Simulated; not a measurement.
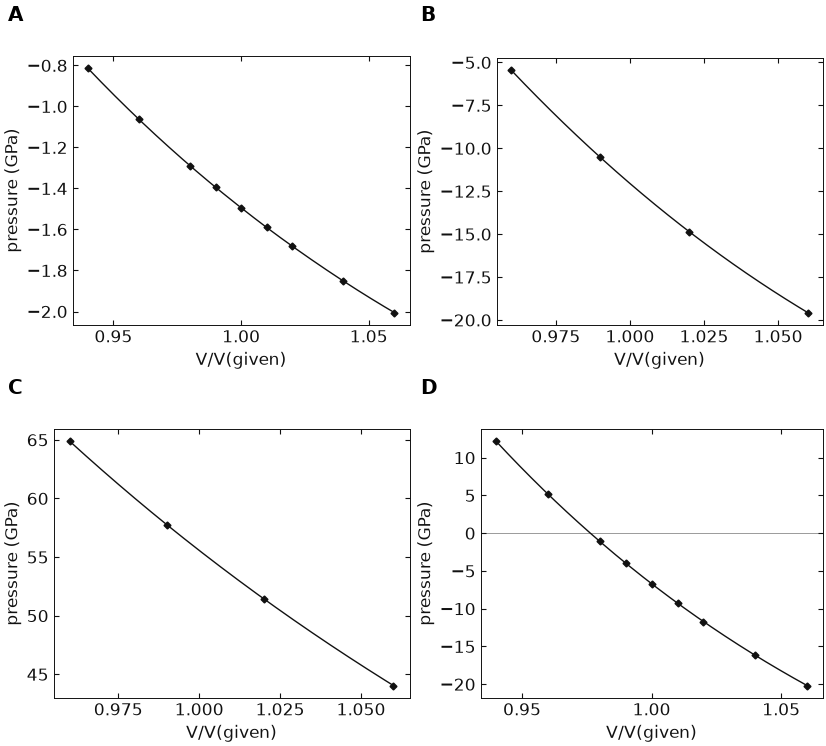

Each panel shows the pressure against V/V(given) for one of these solids: Li, Im-3m (No. 229), 21.4 Å³/atom; LuN, Fm-3m (No. 225), 13.5 Å³/atom; Mg, Im-3m (No. 229), 12.9 Å³/atom; NbIr, P4/mmm (No. 123), 15.7 Å³/atom.

How it was computed, with an electronic-structure code: periodic Kohn-Sham DFT of a crystal at fixed atoms, scaled to the stated factor times the given cell; pressure positive in compression, energy less spherical unpolarised free atoms. Level: LDA.

Match the panels to the solids.

A is Li (pressure from −2.005 GPa to −0.814 GPa); B is LuN (pressure from −19.6 GPa to −5.5 GPa); C is Mg (pressure from 44.0 GPa to 64.9 GPa); D is NbIr (pressure from −20.2 GPa to 12.2 GPa).

For Li, limits of the calculation: the volumes run don't bracket the minimum of the energy, so any equilibrium value is extrapolated.

For LuN, limits of the calculation: PAW files made with PBE; no spin-orbit coupling on heavy atoms; small gap, it may come from the mesh; the volumes run don't bracket the minimum of the energy, so any equilibrium value is extrapolated.

For Mg, limits of the calculation: the volumes run don't bracket the minimum of the energy, so any equilibrium value is extrapolated.

For NbIr, limits of the calculation: field gradient without spin-orbit coupling on heavy atoms; no gap: field gradients move with the k mesh; no spin-orbit coupling on heavy atoms; the atomic fractions, and in a volume scan the shape, are frozen while scaling, which makes layered, chain and framework solids too stiff.

Time and hardware: 26 timed runs behind this took 1.1 to 21 s of wall time each (median 2.5 s), on one thread of various AMD EPYC, Arm Neoverse and Intel Xeon processors. Launch command: `dft run input.yaml --threads 1 --pin off --max-ram 3072MiB --backend cpu --events-out ev --progress --plain --runs-dir out`. The hosts were shared, so the times are rough. The program was a development build.
